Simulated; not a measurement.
# Geometry relaxation, with input and output: Rh (part 2 of 2)

Continued. System: Rh (5 atoms in the cell). Method: DFT LDA, scalar-relativistic, plane waves, PAW, no spin polarisation; cutoff 420 eV, 6×6×17 k-mesh, Gaussian smearing of 0.1 eV. The structure derives from a Materials Project entry. It belongs to a series of runs on one base structure; here: film's bulk on the substrate's plane, third vector and atoms relaxed.

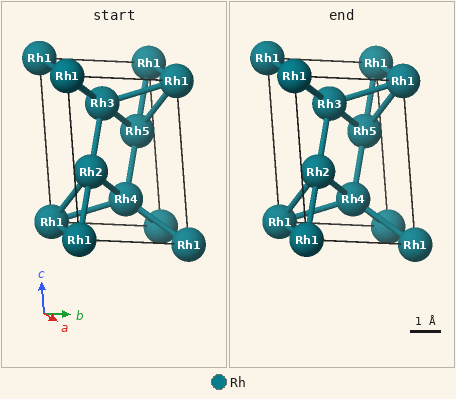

Fig. 1: Before (left) and after (right) the relaxation, at one scale (ball-and-stick view of the reduced cell, seen slightly off an axis). The atoms keep their places relative to the cell (all moves are under 0.005 Å). The drawn cell changes as follows: a 2.680 → 2.658 Å (−0.8 %), b 4.443 → 4.432 Å (−0.3 %), c stays at 5.603 Å, β 102.1° → 102.2°, γ 100.8° → 101.5°; the volume changes by −1.5 %. Among the contacts that change: Rh1–Rh1 2.680 → 2.658 Å. The space group stays I4/mmm (No. 139). The energy falls by 21.9 meV per cell of the calculation in 3 geometry steps. All forces vanish by symmetry, so only the cell relaxes. Pressure: 19.83 GPa at the start and 25.17 GPa at the end. A last SCF at the same geometry on a re-selected plane-wave basis shifts the energy by +0.6 meV per cell of the calculation. (Atoms are counted from 1 in the order of the input.)

```
basis re-selected at this cell: Δ(F+E_penalty+E_count) = +6.019e-4 eV, ΔP = -0.008 GPa vs the last step (what re-selecting the basis moved, of the pressure what is left beyond the Pulay correction that the steps carried, after the strain that the cell walked since its last selection, with what the two solves' SCF thresholds leave and, on support functions, any second-order correction that the steps lacked; it is no measure of the basis error at this ecutwfc). This SCF's stress stands 1.67e-2 GPa from its target on what of the cell is left free (relax.cell.stress_tol is 1.00e-1 GPa) and its largest allowed force component is 2.06e-27 eV/Å (relax.f_tol is 1.00e-2 eV/Å): within both
SCF converged after 7 iterations
Free energy (F): -31392.451020 eV
Harris-Foulkes:  -31392.451020 eV  (|F-HF|=0.00e0)
Internal energy: -31392.420356 eV  (E = F + TS)
E sigma→0 (E₀):  -31392.435688 eV
Entropy (-TS):   -0.030663 eV (-6.133 meV/atom)
Fermi energy:    25.080887 eV
--- Per-component energies (eV) ---
  E_band       = -226.516180
  E_kinetic    = 2888.393678
  E_local      = -7241.115451  (includes V_loc(G=0)·N_el)
  E_nonlocal   = 1803.575205
  E_hartree    = 2548.174874
  E_xc         = -1111.195520
  E_vxc        = -1401.460845  (∫ρ·V_xc dr)
  E_paw        = -17320.842712  (= ΣΔE_a)
  E_vpaw       = -1372.262241  (= ΣTr[D̂ρ^β])
  E_aug_tail   = 0.003712  (compensation charges beyond the density's cutoff)
  E_ewald      = -12962.526553
  E_core_change = 3.112411  (= ΣΔE_core)
  E_smearing   = -0.030663  (= −TS)
  E_closure    = 0.000000  (closes the sum)
  Σ components = -31392.451020   (vs F -31392.451020, Δ=0.00e0)
--- Forces (eV/Å), atoms counted from 1 ---
  atom   1  Rh     0.00000000    -0.00000000     0.00000000
  atom   2  Rh     0.00000000     0.00000000     0.00000000
  atom   3  Rh     0.00000000     0.00000000     0.00000000
  atom   4  Rh     0.00000000     0.00000000    -0.00000000
  atom   5  Rh     0.00000000     0.00000000     0.00000000
  max |Σ_I F_I| component: 3.84e-27 eV/Å
--- Stress (GPa, compression-positive) ---
       37.547797       0.090527       0.018998
        0.090527      37.987091      -0.011599
        0.018998      -0.011599      -0.014455
  P = ⅓ Tr σ = 25.1735 GPa (251.735 kbar)
--- Band table (eV; the first three rows and the last of 308) ---
  k-point 0: bands = ["-53.9572", "-53.7725", "-53.7725", "-53.7475", "-53.7475", "-22.2472", "-22.2472", "-22.1543", "-22.1543", "-21.7092", "-21.7092", "-21.5934", "-21.5934", "-21.5826", "-21.5826", "-21.5703", "-21.5703", "-21.3798", "-21.2994", "-21.2964", "16.2888", "19.0031", "19.0031", "19.1040", "19.1040", "20.2471", "20.2471", "20.5446", "20.6008", "20.6008", "21.9898", "21.9898", "22.0124", "22.0124", "22.0416", "22.0439", "22.6243", "22.6243", "22.6672", "22.6672", "22.9547", "24.7852", "25.2999", "25.2999", "25.5825", "25.5825", "26.8359", "26.8359", "30.0749", "30.0749", "35.2405"]
  k-point 1: bands = ["-53.9512", "-53.7761", "-53.7664", "-53.7557", "-53.7402", "-22.2423", "-22.2293", "-22.1990", "-22.1181", "-21.7591", "-21.6641", "-21.6164", "-21.6101", "-21.5964", "-21.5742", "-21.5620", "-21.5552", "-21.4119", "-21.3082", "-21.3052", "16.4664", "18.9770", "19.0481", "19.1685", "19.1841", "19.7122", "20.3321", "20.4459", "20.7563", "20.8301", "21.8747", "21.8812", "21.8924", "22.0123", "22.1454", "22.1477", "22.2464", "22.4425", "22.8117", "23.0168", "23.4586", "24.8207", "24.8208", "25.2634", "25.4544", "25.6025", "26.7668", "27.5377", "28.9597", "31.3048", "34.5387"]
  k-point 2: bands = ["-53.9342", "-53.7768", "-53.7638", "-53.7587", "-53.7348", "-22.2340", "-22.2149", "-22.1974", "-22.1105", "-21.8086", "-21.6515", "-21.6258", "-21.6219", "-21.6153", "-21.5717", "-21.5579", "-21.5522", "-21.5033", "-21.3333", "-21.3304", "16.9721", "18.9927", "19.0254", "19.2816", "19.3287", "19.5328", "20.0473", "20.1728", "20.8705", "20.8925", "21.6038", "21.8240", "21.8296", "22.0167", "22.2529", "22.3528", "22.4387", "22.4523", "22.4545", "23.6062", "23.8052", "24.4521", "24.9238", "25.3312", "25.4570", "25.4901", "26.7844", "27.9218", "28.5470", "32.2956", "34.5624"]
  k-point 307: bands = ["-53.7932", "-53.7757", "-53.7651", "-53.7543", "-53.6868", "-22.3272", "-22.1685", "-22.1630", "-22.1503", "-22.1192", "-21.9034", "-21.8975", "-21.7879", "-21.7156", "-21.6653", "-21.6240", "-21.5141", "-21.4944", "-21.4772", "-21.4481", "17.7230", "18.2502", "18.9027", "19.1822", "19.3323", "19.3372", "20.1057", "20.2081", "20.2587", "20.6387", "21.3286", "21.6358", "21.8495", "22.1089", "22.6142", "23.0003", "23.3062", "23.6874", "24.7702", "25.2473", "25.3724", "25.4381", "25.5334", "25.5340", "26.9889", "27.3613", "28.8630", "29.5531", "30.1326", "32.1487", "34.9014"]
--- Relaxed structure (4 steps of the walk, 4 accepted, 1 SCFs on fresh bases) ---
  F+E_penalty+E_count = -31392.45101965 eV   max|allowed force component| = 2.061e-27 eV/Å   (the final SCF, on the basis selected at the relaxed cell)
  cell:  # Å, volume = 62.2218 Å³
    - [5.60338121502193, 2.3315052542186586e-7, 0.0020548630906174546]
    - [2.3315052542186586e-7, 5.603381447526311, -0.0012715506423419424]
    - [-1.680276933634966, -0.5607945518324955, 1.9812307138264993]
  atoms:
    - { symbol: Rh, position: [-5.0884816052232855e-37, -1.6374040235977686e-35, -4.788595580555725e-37] }
    - { symbol: Rh, position: [0.20000000000000004, 0.3999999999999999, -4.0657581468206416e-20] }
    - { symbol: Rh, position: [0.4000000000000001, 0.7999999999999998, -8.131516293641283e-20] }
    - { symbol: Rh, position: [0.6000000000000001, 0.19999999999999998, 1.0842021724855044e-19] }
    - { symbol: Rh, position: [0.8, 0.6, -5.421010862427522e-20] }
```

### Trajectory as extended XYZ (Å, eV, eV/Å), 5 frames, from step=1 to step=5
```
5
Lattice="5.6034 0.0000 0.0000 0.0000 5.6034 0.0000 -1.6810 -0.5603 2.0110" Properties=species:S:1:pos:R:3:forces:R:3 step=1 energy=-31392.42975 pressure_GPa=19.83
Rh    0.0000    0.0000    0.0000    0.0000   0.0000   0.0000
Rh    1.1207    2.2414    0.0000    0.0000   0.0000   0.0000
Rh    2.2414    4.4827    0.0000    0.0000   0.0000   0.0000
Rh    3.3620    1.1207    0.0000    0.0000   0.0000   0.0000
Rh    4.4827    3.3620    0.0000    0.0000   0.0000   0.0000
5
Lattice="5.6034 0.0000 0.0018 0.0000 5.6034 -0.0012 -1.6804 -0.5608 1.9680" Properties=species:S:1:pos:R:3:forces:R:3 step=2 energy=-31392.44726 pressure_GPa=27.80
Rh    0.0000    0.0000    0.0000    0.0000   0.0000   0.0000
Rh    1.1207    2.2414   -0.0001    0.0000   0.0000   0.0000
Rh    2.2414    4.4827   -0.0003    0.0000   0.0000   0.0000
Rh    3.3620    1.1207    0.0008    0.0000   0.0000   0.0000
Rh    4.4827    3.3620    0.0007    0.0000   0.0000   0.0000
5
Lattice="5.6034 0.0000 0.0021 0.0000 5.6034 -0.0013 -1.6803 -0.5608 1.9821" Properties=species:S:1:pos:R:3:forces:R:3 step=3 energy=-31392.45158 pressure_GPa=25.01
Rh    0.0000    0.0000    0.0000    0.0000   0.0000   0.0000
Rh    1.1207    2.2414   -0.0001    0.0000   0.0000   0.0000
Rh    2.2414    4.4827   -0.0002    0.0000   0.0000   0.0000
Rh    3.3620    1.1207    0.0010    0.0000   0.0000   0.0000
Rh    4.4827    3.3620    0.0009    0.0000   0.0000   0.0000
5
Lattice="5.6034 0.0000 0.0021 0.0000 5.6034 -0.0013 -1.6803 -0.5608 1.9812" Properties=species:S:1:pos:R:3:forces:R:3 step=4 energy=-31392.45162 pressure_GPa=25.18
Rh    0.0000    0.0000    0.0000    0.0000   0.0000   0.0000
Rh    1.1207    2.2414   -0.0001    0.0000   0.0000   0.0000
Rh    2.2414    4.4827   -0.0002    0.0000   0.0000   0.0000
Rh    3.3620    1.1207    0.0010    0.0000   0.0000   0.0000
Rh    4.4827    3.3620    0.0009    0.0000   0.0000   0.0000
5
Lattice="5.6034 0.0000 0.0021 0.0000 5.6034 -0.0013 -1.6803 -0.5608 1.9812" Properties=species:S:1:pos:R:3:forces:R:3 step=5 energy=-31392.45102 pressure_GPa=25.17
Rh    0.0000    0.0000    0.0000    0.0000   0.0000   0.0000
Rh    1.1207    2.2414   -0.0001    0.0000   0.0000   0.0000
Rh    2.2414    4.4827   -0.0002    0.0000   0.0000   0.0000
Rh    3.3620    1.1207    0.0010    0.0000   0.0000   0.0000
Rh    4.4827    3.3620    0.0009    0.0000   0.0000   0.0000
```

The run was set up as follows.

### The input
```yaml
crystal:
  lattice:
    - [5.6033815918, 0.0, 0.0]
    - [0.0, 5.6033815918, 0.0]
    - [-1.6810144775, -0.5603381592, 2.0109548948]
  atoms:
    - { symbol: Rh, position: [0.0, 0.0, 0.0] }
    - { symbol: Rh, position: [0.2, 0.4, 0.0] }
    - { symbol: Rh, position: [0.4, 0.8, 0.0] }
    - { symbol: Rh, position: [0.6, 0.2, 0.0] }
    - { symbol: Rh, position: [0.8, 0.6, 0.0] }
basis:
  ecutwfc: 420
kpoints:
  mp_grid: { grid: [6, 6, 17] }
hamiltonian:
  xc: lda
scf:
  occupations: { method: gaussian, width: 0.1 }
output:
  forces: true
  stress: true
  eigenvalues: true
relax:
  adjacent_minimum: "off"
  f_tol: 0.01
  max_steps: 50
  cell: { fix: [a, b, gamma], stress_tol: 0.1 }
```

Run as:
```bash
dft run input.yaml --threads 8 --pin off --max-ram 20480MiB --backend cpu --events-out ev --progress --plain --runs-dir out
```

### Summary

| quantity | value |
| --- | --- |
| outcome | converged |
| space group (tolerance 0.01 Å) | I4/mmm (139) |
| electrons treated | 85 |
| free energy | −31392.4510 eV |
| Fermi energy | 25.081 eV |
| gap on the k-point mesh | none (metallic) |
| pressure | 25.17 GPa |
| final volume | 62.22 Å³ |
| largest force (length of the vector) at the end | under 0.001 eV/Å |
| final cell | a = 5.603 Å, b = 5.603 Å, c = 2.658 Å, α = 102.19°, β = 129.20°, γ = 90.00° |
| hardware | 8 threads of Intel Xeon (Granite Rapids), 32 GiB of memory available, shared host |
| wall time | 20 s (CPU time 2.4 min) |
| peak memory | 1 GiB |
